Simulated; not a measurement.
## Electronic structure of WO₃ in real space

Input

```
crystal:
  lattice:
    - [5.3031, 0.0, 0.0]
    - [0.0, 5.3031, 0.0]
    - [0.0, 0.0, 3.9348]
  atoms:
    - { symbol: W, position: [0.0, 0.5, 0.0664] }
    - { symbol: W, position: [0.5, 0.0, 0.9336] }
    - { symbol: O, position: [0.0, 0.5, 0.506] }
    - { symbol: O, position: [0.5, 0.0, 0.494] }
    - { symbol: O, position: [0.25, 0.25, 0.0] }
    - { symbol: O, position: [0.75, 0.25, 0.0] }
    - { symbol: O, position: [0.75, 0.75, 0.0] }
    - { symbol: O, position: [0.25, 0.75, 0.0] }
hamiltonian:
  xc: rpbe
  pseudopotentials: { kind: paw }
kpoints:
  mp_grid: { grid: [5, 5, 7] }
scf:
  occupations: { method: fermi_dirac, width: 0.05 }
output:
  forces: true
  stress: true
  eigenvalues: true
  write_density: true
  write_potential: true
  elf: true
  volumetric_format: npy
relax:
  f_tol: 0.01
  max_steps: 40
  cell: { stress_tol: 0.05 }
```

Command:

```sh
dft run input.yaml --threads 4 --pin off --max-ram 11264MiB --backend cpu --events-out ev --progress --plain --runs-dir out
```

Below, planes, directions and counts refer to the conventional cell (a = 5.35 Å, b = 5.35 Å, c = 4.17 Å, α = 90.00°, β = 90.00°, γ = 90.00°).

The fields are those of the run's last geometry, not of the input's.

Space group P4/nmm.

Theory: Kohn-Sham DFT of a periodic cell, RPBE, built-in PAW.

Core electrons are frozen (PAW), and the valence fields are smoothed inside the atomic spheres.

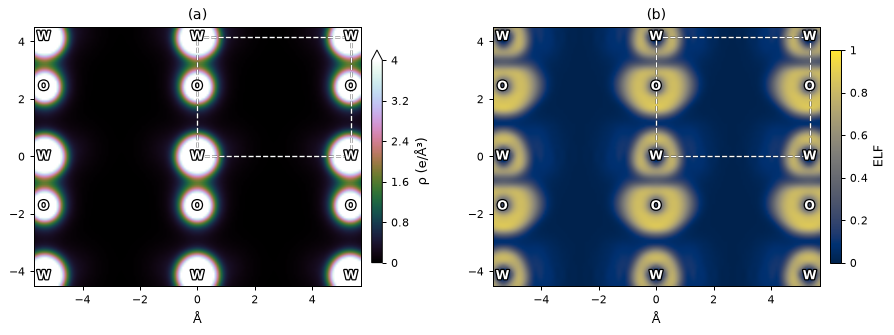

Figure 1. (a) valence pseudo-density; (b) electron localisation function on the (010) plane of the conventional cell.

> What do the fields say about this system?

- The section cuts through W and O sites.
- W–O (1.74 Å): ρ is about 1.8 e/Å³ halfway; the ELF peaks at about 0.75 in the valence shell of O, 0.5 Å from its nucleus, and drops to about 0.35 between the two atoms.
- The density dies away to nearly zero in the voids.
- The features right at W lie inside the PAW spheres, where the map follows smoothed inner orbitals and isn't to be read closely.

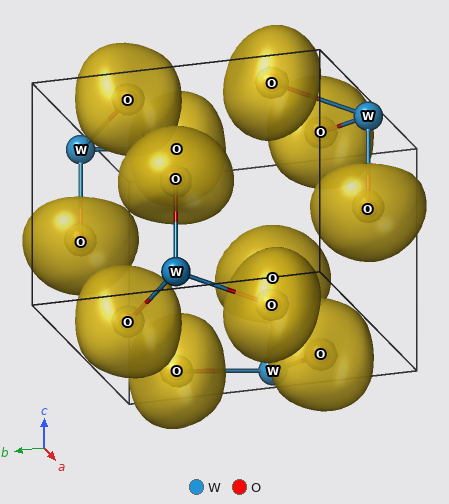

Figure 2. Isosurface of the ELF at 0.6 (yellow), seen at an oblique angle. Only the valence region is drawn (cores and ρ < 0.01 e/Å³ removed). Sticks mark near contacts.

> What do the ELF domains correspond to?

The surface consists of six regions wrapped around O (the valence shell of each), counted in one cell of 8 atoms. Any copies at cell faces, edges or corners count once. Profiles from the grid: W–O (1.92 Å): the ELF peaks at about 0.80 in the valence shell of O, 0.6 Å from its nucleus, and drops to about 0.25 between the two atoms.

> Does the calculation give a band gap?

It is gapped, with a Kohn–Sham gap of 0.63 eV at the computed k-points, an upper bound to the gap of this method.

Cost: a run of the RPBE cell relaxation behind this (8 atoms in its input) took 24 s of wall time on 4 threads of Arm Neoverse V2, with a peak memory of 0.49 GiB. The host was shared, and the program was a development build.
